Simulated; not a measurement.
**Run report: AlP, geometry relaxation**

- system: AlP (F-43m, 2 atoms in the cell)
- method: DFT PBE, scalar-relativistic, plane waves, PAW, no spin polarisation

The structure was made by swapping elements on the sites of another compound; it need not be a known phase. It belongs to a series of runs on one base structure; here: As -> P on all its sites, cell and atoms relaxed. Figures and captions count atoms from 1; the log counts them from 0 in places.

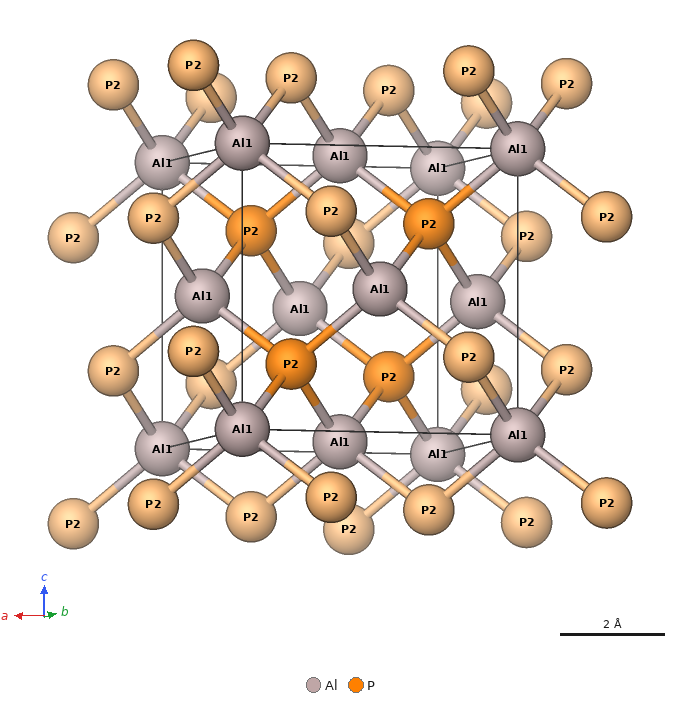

Fig. 1: The structure as given in the input (ball-and-stick view of the cell 4 times as large as that of the calculation, set on its symmetry axes, seen at an oblique angle; neighbours outside the cell are drawn fainter; atoms are numbered from 1 in the order of the input). Near neighbours in the crystal (not all of them lie inside the picture): Al has 4 P at 2.40 Å; P has 4 Al at 2.40 Å.

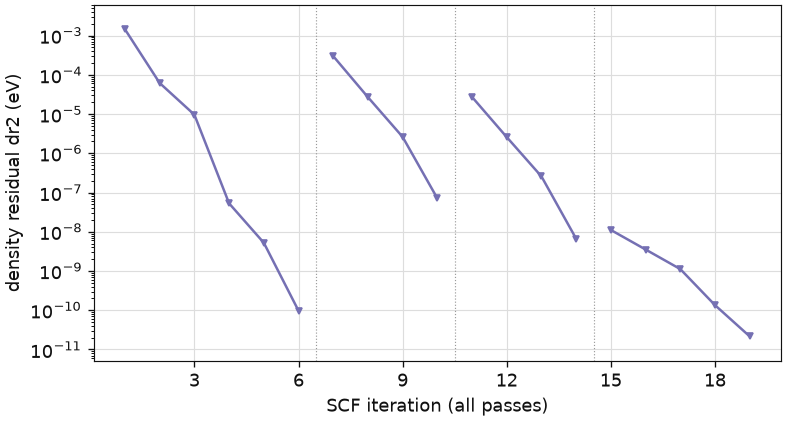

Fig. 2: Convergence of the self-consistent field: density residual dr2 against the SCF iteration. The dotted lines part the SCF passes of the relaxation: geometry steps, rejected trials and re-solves on a re-selected basis. The passes take 6, 4, 4 and 5 iterations.

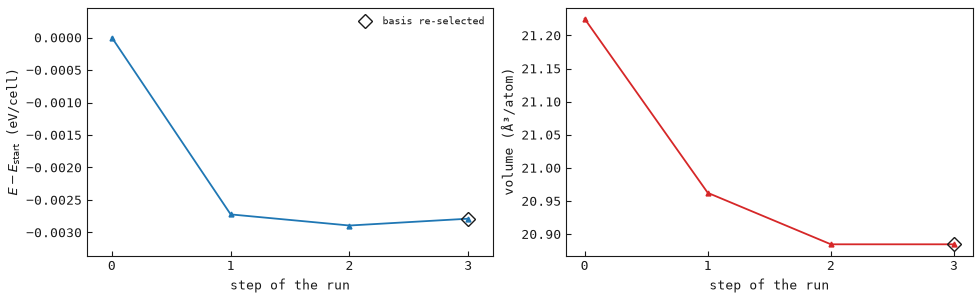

Fig. 3: Progress of the relaxation, step by step (the first geometry is step 0 here and step 1 in the log).

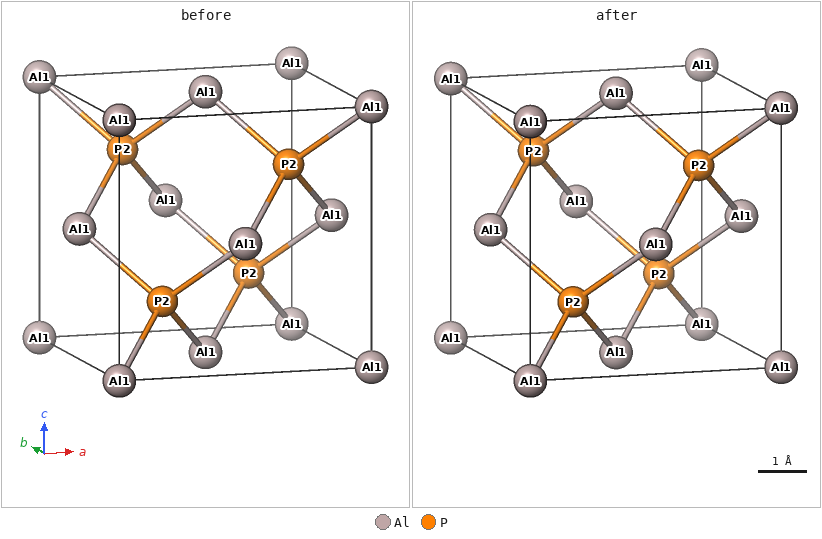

Fig. 4: Before (left) and after (right) the relaxation, at one scale (ball-and-stick view of the cell 4 times as large as that of the calculation, set on its symmetry axes, seen slightly off an axis). After 2 geometry steps the energy has fallen by 2.9 meV per cell of the calculation. All forces vanish by symmetry, so only the cell relaxes. The pressure goes from −1.29 to 0.00 GPa. The atoms keep their places relative to the cell (all moves are under 0.005 Å). The volume changes by −1.6 %, with a = b = c 5.537 → 5.508 Å (−0.5 %). Distances before and after: Al1–P2 2.398 → 2.385 Å. The space group stays F-43m (No. 216). A last SCF at the same geometry on a re-selected plane-wave basis shifts the energy by +0.1 meV per cell of the calculation. (Atoms are counted from 1 in the order of the input.)

The input that produced these results follows, with the program's output.

**Input**
```yaml
crystal:
  lattice:
    - [0.0, 2.7687503853, 2.7687503853]
    - [2.7687503853, 0.0, 2.7687503853]
    - [2.7687503853, 2.7687503853, 0.0]
  atoms:
    - { symbol: Al, position: [0.0, 0.0, 0.0] }
    - { symbol: P, position: [0.75, 0.75, 0.75] }
basis:
  ecutwfc: 420
kpoints:
  mp_grid: { grid: [8, 8, 8] }
hamiltonian:
  xc: pbe
scf:
  occupations: { method: gaussian, width: 0.02 }
output:
  forces: true
  stress: true
  eigenvalues: true
relax:
  adjacent_minimum: "off"
  f_tol: 0.01
  max_steps: 60
  cell: { stress_tol: 0.1 }
```

Run as:
```bash
dft run input.yaml --threads 1 --pin off --max-ram 2560MiB --backend cpu --events-out ev --progress --plain --runs-dir out
```

**The program's output**
```
Engine: dft, x86_64-unknown-linux-gnu
Pseudopotentials: kind: paw
Pseudopotential: Al, paw, valence charge 3, recommended cutoff 420 eV (normal), Al.paw
Pseudopotential: P, paw, valence charge 5, recommended cutoff 420 eV (normal), P.paw
Functional definition: PBE
  parameter kappa = 0.804
  parameter beta = 0.06672455060314922
  exchange = pbe_x(kappa = kappa, mu = beta*pi^2/3)
  correlation = pbe_c(beta = beta)
Crystal: 2 atoms, lattice volume = 42.450 Å³
Basis set: ecut = 420 eV, 869 PW (Γ), exchange–correlation on 54×54×54 points (8 copies of the dense FFT grid, shifted against one another)
Bands: 8, of which v1, the nominal top of the filled ones, is band 4 counted from 1 (3 counted from 0)
Symmetry: 24 space group operations
Space group: F-43m (ITA 216), of the structure as read, at distance tolerance 3.5e-5 Å
k-points: 29 of 512 (time reversal used)
Non-local potential: Al, projectors of the file, l = 0: 2, l = 1: 2, l = 2: 1
Non-local potential: P, projectors of the file, l = 0: 2, l = 1: 2, l = 2: 2
PAW form: soft (Blöchl's): semilocal exchange-correlation on the pseudo side does not see the compensation charge
PAW one-centre angular grid: Al, 110 points (default); XC on 64 Gauss nodes
PAW one-centre angular grid: P, 110 points (default); XC on 64 Gauss nodes
Initial density: superposition of atomic densities (neutral atoms: chi_scale 0, normalization atom), corrected by the library's trained network
Initial wavefunctions: pseudopotential atomic-orbital guess
Functional: x = pbe(κ = 0.804, μ = 0.2195149727645171), c = pbe(β = 0.06672455060314922)
SCF iter   1: F=—  HF=-1294.440745 eV  |F-HF|=—  |Δ(HF+E_count)|=         —  Δρ=1.40e-3  dr2=1.44e-3  ethr=1.77e-3  ⟨swp⟩=6.4  Hψ=2248  notcnv=0
preconditioner: auto → none  [insulator: Δε(μ)=1.644 eV  Ē_g=9.766 eV  σ=0.020 eV  W_gap=1.00  n_scr=8 (ndim 8)  ℏωp=16.1 eV  f_vac=0.000  D(μ)=0.00/eV (n_scr^D=0)  ε∞_Penn≈3.7]
SCF iter   2: F=—  HF=-1294.440453 eV  |F-HF|=—  |Δ(HF+E_count)|=   2.92e-4  Δρ=4.12e-4  dr2=6.16e-5  ethr=1.80e-5  ⟨swp⟩=2.3  Hψ=686  notcnv=0
SCF iter   3: F=—  HF=-1294.440502 eV  |F-HF|=—  |Δ(HF+E_count)|=   4.86e-5  Δρ=1.73e-4  dr2=9.61e-6  ethr=7.70e-7  ⟨swp⟩=1.9  Hψ=305  notcnv=0
iter 4 did not close the SCF: its close was put off for the readings that it lacked (scf_convergence_deferred on its scf_iter line)
SCF iter   4: F=-1294.440514 eV  HF=-1294.440514 eV  |F-HF|=1.13e-8  |Δ(HF+E_count)|=   1.25e-5  Δρ=1.06e-5  dr2=5.29e-8  ethr=1.20e-7  ⟨swp⟩=2.8  Hψ=365  notcnv=0
iter 5 did not close the SCF: its close was put off for the readings that it lacked (scf_convergence_deferred on its scf_iter line)
SCF iter   5: F=-1294.440514 eV  HF=-1294.440514 eV  |F-HF|=1.79e-9  |Δ(HF+E_count)|=   2.88e-8  Δρ=3.10e-6  dr2=5.24e-9  ethr=6.62e-10  ⟨swp⟩=2.0  Hψ=351  notcnv=0
SCF iter   6: F=-1294.440514 eV  HF=-1294.440514 eV  |F-HF|=1.30e-11  |Δ(HF+E_count)|=  3.42e-10  Δρ=4.86e-7  dr2=9.74e-11  ethr=6.56e-11  ⟨swp⟩=3.4  Hψ=1277  notcnv=0
SCF 1 converged in 6 iterations: F = -1294.440514 eV  dr2 = 9.74e-11
  greatest PAW one-centre occupation: 0.780 electrons in one spin orbital (limit 2), on the P atom at site 1 (counted from 0), in its partial waves of l = 0
relax step   1: F+E_penalty+E_count = -1294.44051420 eV  Δ(F+E_penalty+E_count) = +0.000e0 eV  max|allowed force component| = 2.035e-16 eV/Å  Δτ_max = 0.0000 Å  P = -1.291 GPa  Ω = 42.450 Å³  (6 SCF iters, dr2 threshold 1.00e-7 eV, accepted)
Crystal: 2 atoms, lattice volume = 41.925 Å³
Initial density: handed on by an earlier stage of this run
Initial wavefunctions: those handed on with the density
iter 1 solved again at ethr=3.69e-6 eV; its pass at ethr=3.10e-3 eV (dr2=2.95e-4 eV) is discarded
SCF iter   1: F=—  HF=-1294.443327 eV  |F-HF|=—  |Δ(HF+E_count)|=         —  Δρ=6.53e-4  dr2=2.99e-4  ethr=3.69e-6  ⟨swp⟩=2.3  Hψ=2258  notcnv=0
preconditioner: auto → none  [insulator: Δε(μ)=1.647 eV  Ē_g=9.837 eV  σ=0.020 eV  W_gap=1.00  n_scr=8 (ndim 8)  ℏωp=16.2 eV  f_vac=0.000  D(μ)=0.00/eV (n_scr^D=0)  ε∞_Penn≈3.7]
SCF iter   2: F=—  HF=-1294.443243 eV  |F-HF|=—  |Δ(HF+E_count)|=   8.45e-5  Δρ=2.41e-4  dr2=2.69e-5  ethr=3.69e-6  ⟨swp⟩=2.1  Hψ=346  notcnv=0
SCF iter   3: F=—  HF=-1294.443236 eV  |F-HF|=—  |Δ(HF+E_count)|=   7.00e-6  Δρ=6.76e-5  dr2=2.61e-6  ethr=3.37e-7  ⟨swp⟩=2.0  Hψ=321  notcnv=0
SCF iter   4: F=-1294.443236 eV  HF=-1294.443236 eV  |F-HF|=5.92e-8  |Δ(HF+E_count)|=   1.97e-7  Δρ=1.53e-5  dr2=7.10e-8  ethr=2.50e-9  ⟨swp⟩=4.7  Hψ=1461  notcnv=0
SCF 2 converged in 4 iterations: F = -1294.443236 eV  dr2 = 7.10e-8
relax step   2: F+E_penalty+E_count = -1294.44323597 eV  Δ(F+E_penalty+E_count) = -2.722e-3 eV  max|allowed force component| = 2.313e-17 eV/Å  Δτ_max = 0.0000 Å  P = -0.298 GPa  Ω = 41.925 Å³  energy of the carried Pulay correction = +9.594e-5 eV  (4 SCF iters, dr2 threshold 2.00e-7 eV, accepted)
Crystal: 2 atoms, lattice volume = 41.769 Å³
iter 1 solved again at ethr=3.37e-7 eV; its pass at ethr=3.10e-3 eV (dr2=2.70e-5 eV) is discarded
SCF iter   1: F=—  HF=-1294.443415 eV  |F-HF|=—  |Δ(HF+E_count)|=         —  Δρ=1.97e-4  dr2=2.72e-5  ethr=3.37e-7  ⟨swp⟩=2.3  Hψ=2178  notcnv=0
preconditioner: auto → none  [insulator: Δε(μ)=1.634 eV  Ē_g=9.853 eV  σ=0.020 eV  W_gap=1.00  n_scr=8 (ndim 8)  ℏωp=16.3 eV  f_vac=0.000  D(μ)=0.00/eV (n_scr^D=0)  ε∞_Penn≈3.7]
SCF iter   2: F=—  HF=-1294.443407 eV  |F-HF|=—  |Δ(HF+E_count)|=   8.09e-6  Δρ=7.51e-5  dr2=2.58e-6  ethr=3.37e-7  ⟨swp⟩=2.1  Hψ=348  notcnv=0
SCF iter   3: F=—  HF=-1294.443407 eV  |F-HF|=—  |Δ(HF+E_count)|=   1.36e-7  Δρ=2.14e-5  dr2=2.57e-7  ethr=3.23e-8  ⟨swp⟩=2.1  Hψ=332  notcnv=0
SCF iter   4: F=-1294.443407 eV  HF=-1294.443407 eV  |F-HF|=6.88e-9  |Δ(HF+E_count)|=   5.37e-8  Δρ=4.73e-6  dr2=6.64e-9  ethr=2.50e-9  ⟨swp⟩=6.1  Hψ=1245  notcnv=0
SCF 3 converged in 4 iterations: F = -1294.443407 eV  dr2 = 6.64e-9
relax step   3: F+E_penalty+E_count = -1294.44340670 eV  Δ(F+E_penalty+E_count) = -1.707e-4 eV  max|allowed force component| = 6.014e-17 eV/Å  Δτ_max = 0.0000 Å  P = +0.007 GPa  Ω = 41.769 Å³  energy of the carried Pulay correction = +1.245e-4 eV  (4 SCF iters, dr2 threshold 2.00e-7 eV, accepted)
Initial wavefunctions: pseudopotential atomic-orbital guess (no wavefunctions were taken with the density)
iter 1 solved again at ethr=1.31e-7 eV; its pass at ethr=3.10e-3 eV (dr2=1.05e-5 eV) is discarded
SCF iter   1: F=—  HF=-1294.443302 eV  |F-HF|=—  |Δ(HF+E_count)|=         —  Δρ=1.08e-5  dr2=1.11e-8  ethr=1.31e-7  ⟨swp⟩=3.1  Hψ=3004  notcnv=0
preconditioner: auto → none  [insulator: Δε(μ)=1.632 eV  Ē_g=9.852 eV  σ=0.020 eV  W_gap=1.00  n_scr=8 (ndim 8)  ℏωp=16.3 eV  f_vac=0.000  D(μ)=0.00/eV (n_scr^D=0)  ε∞_Penn≈3.7]
SCF iter   2: F=—  HF=-1294.443302 eV  |F-HF|=—  |Δ(HF+E_count)|=   5.28e-7  Δρ=5.35e-6  dr2=3.53e-9  ethr=1.38e-10  ⟨swp⟩=2.8  Hψ=397  notcnv=0
SCF iter   3: F=—  HF=-1294.443302 eV  |F-HF|=—  |Δ(HF+E_count)|=   2.13e-8  Δρ=1.64e-6  dr2=1.12e-9  ethr=4.41e-11  ⟨swp⟩=2.0  Hψ=355  notcnv=0
SCF iter   4: F=—  HF=-1294.443302 eV  |F-HF|=—  |Δ(HF+E_count)|=  6.81e-10  Δρ=4.65e-7  dr2=1.35e-10  ethr=1.40e-11  ⟨swp⟩=2.4  Hψ=361  notcnv=0
SCF iter   5: F=-1294.443302 eV  HF=-1294.443302 eV  |F-HF|=6.82e-12  |Δ(HF+E_count)|=  2.23e-11  Δρ=1.96e-7  dr2=2.16e-11  ethr=1.00e-12  ⟨swp⟩=5.5  Hψ=1027  notcnv=0
SCF 4 converged in 5 iterations: F = -1294.443302 eV  dr2 = 2.16e-11
relax step   4: F+E_penalty+E_count = -1294.44330183 eV  Δ(F+E_penalty+E_count) = +1.049e-4 eV  max|allowed force component| = 4.163e-17 eV/Å  Δτ_max = 0.0000 Å  P = +0.002 GPa  Ω = 41.769 Å³  stress off target by 1.97e-3 GPa  SCF on the basis re-selected at this cell (its energy is not comparable with the rows above)  (5 SCF iters)
basis re-selected at this cell: Δ(F+E_penalty+E_count) = +1.049e-4 eV, ΔP = -0.005 GPa vs the last step (what re-selecting the basis moved, of the pressure what is left beyond the Pulay correction that the steps carried, after the strain that the cell walked since its last selection, with what the two solves' SCF thresholds leave and, on support functions, any second-order correction that the steps lacked; it is no measure of the basis error at this ecutwfc). This SCF's stress stands 1.97e-3 GPa from its target on what of the cell is left free (relax.cell.stress_tol is 1.00e-1 GPa) and its largest allowed force component is 4.16e-17 eV/Å (relax.f_tol is 1.00e-2 eV/Å): within both
SCF converged after 5 iterations
Free energy (F): -1294.443302 eV
Harris-Foulkes:  -1294.443302 eV  (|F-HF|=6.82e-12)
Internal energy: -1294.443302 eV  (E = F + TS)
E sigma→0 (E₀):  -1294.443302 eV
Fermi energy:    5.612471 eV
--- Per-component energies (eV) ---
  E_band       = 3.345277
  E_kinetic    = 93.111372
  E_local      = -84.132877  (includes V_loc(G=0)·N_el)
  E_nonlocal   = 44.430398
  E_hartree    = 25.465331
  E_xc         = -101.254867
  E_vxc        = -89.691974  (∫ρ·V_xc dr)
  E_paw        = -1036.836765  (= ΣΔE_a)
  E_vpaw       = -11.302304  (= ΣTr[D̂ρ^β])
  E_aug_tail   = 0.000001  (compensation charges beyond the density's cutoff)
  E_ewald      = -235.225894
  E_smearing   = -0.000000  (= −TS)
  E_closure    = 0.000000  (closes the sum)
  Σ components = -1294.443302   (vs F -1294.443302, Δ=0.00e0)
--- Forces (eV/Å), atoms counted from 1 ---
  atom   1  Al     0.00000000    -0.00000000     0.00000000
  atom   2  P      0.00000000     0.00000000    -0.00000000
  max |Σ_I F_I| component: 8.33e-17 eV/Å
--- Stress (GPa, compression-positive) ---
        0.001972      -0.000000      -0.000000
       -0.000000       0.001972       0.000000
       -0.000000       0.000000       0.001972
  P = ⅓ Tr σ = 0.0020 GPa (0.020 kbar)
--- Band table (eV; the first three rows and the last of 29) ---
  k-point 0: bands = ["-6.5556", "4.7964", "4.7964", "4.7964", "7.8818", "9.3229", "9.3229", "9.3229"]
  k-point 1: bands = ["-6.3885", "3.5830", "4.6524", "4.6524", "8.3562", "9.5985", "9.5985", "9.7850"]
  k-point 2: bands = ["-5.9193", "1.6726", "4.3651", "4.3651", "8.0213", "9.9061", "9.9061", "11.5645"]
  k-point 28: bands = ["-4.2601", "-0.0516", "1.7259", "2.0735", "9.1129", "10.6064", "10.9182", "11.0871"]
--- Relaxed structure (3 steps of the walk, 3 accepted, 1 SCFs on fresh bases) ---
  F+E_penalty+E_count = -1294.44330183 eV   max|allowed force component| = 4.163e-17 eV/Å   (the final SCF, on the basis selected at the relaxed cell)
  cell:  # Å, volume = 41.7694 Å³
    - [-6.114446439474708e-34, 2.7538645692232255, 2.7538645692232255]
    - [2.7538645692232255, 6.114446439474708e-34, 2.7538645692232255]
    - [2.7538645692232255, 2.7538645692232255, 3.261038101053178e-33]
  atoms:
    - { symbol: Al, position: [7.332734508994854e-34, -6.579172859849138e-34, -8.028329877437053e-34] }
    - { symbol: P, position: [0.7500000000000001, 0.7500000000000001, 0.7500000000000001] }
```

**Trajectory as extended XYZ (Å, eV, eV/Å), 4 frames, from step=1 to step=4**
```
2
Lattice="0.0000 2.7687 2.7687 2.7687 0.0000 2.7687 2.7687 2.7687 0.0000" Properties=species:S:1:pos:R:3:forces:R:3 step=1 energy=-1294.44051 pressure_GPa=-1.29
Al    0.0000    0.0000    0.0000    0.0000   0.0000   0.0000
P     4.1531    4.1531    4.1531    0.0000   0.0000   0.0000
2
Lattice="0.0000 2.7573 2.7573 2.7573 0.0000 2.7573 2.7573 2.7573 0.0000" Properties=species:S:1:pos:R:3:forces:R:3 step=2 energy=-1294.44324 pressure_GPa=-0.30
Al    0.0000    0.0000    0.0000    0.0000   0.0000   0.0000
P     4.1359    4.1359    4.1359    0.0000   0.0000   0.0000
2
Lattice="0.0000 2.7539 2.7539 2.7539 0.0000 2.7539 2.7539 2.7539 0.0000" Properties=species:S:1:pos:R:3:forces:R:3 step=3 energy=-1294.44341 pressure_GPa=0.01
Al    0.0000    0.0000    0.0000    0.0000   0.0000   0.0000
P     4.1308    4.1308    4.1308    0.0000   0.0000   0.0000
2
Lattice="0.0000 2.7539 2.7539 2.7539 0.0000 2.7539 2.7539 2.7539 0.0000" Properties=species:S:1:pos:R:3:forces:R:3 step=4 energy=-1294.44330 pressure_GPa=0.00
Al    0.0000    0.0000    0.0000    0.0000   0.0000   0.0000
P     4.1308    4.1308    4.1308    0.0000   0.0000   0.0000
```

**Summary**

| quantity | value |
| --- | --- |
| outcome | converged |
| space group (tolerance 0.01 Å) | F-43m (216) |
| electrons treated | 8 |
| free energy | −1294.4433 eV |
| Fermi energy | 5.612 eV |
| gap on the k-point mesh | 1.63 eV |
| pressure | 0.00 GPa |
| final volume | 41.77 Å³ |
| largest force (length of the vector) at the end | under 0.001 eV/Å |
| final cell | a = 3.895 Å, b = 3.895 Å, c = 3.895 Å, α = 60.00°, β = 60.00°, γ = 60.00° |
| hardware | 1 thread of Intel Xeon (Sapphire Rapids), 32 GiB of memory available, shared host |
| wall time | 7.5 s |
| peak memory | 0.34 GiB |
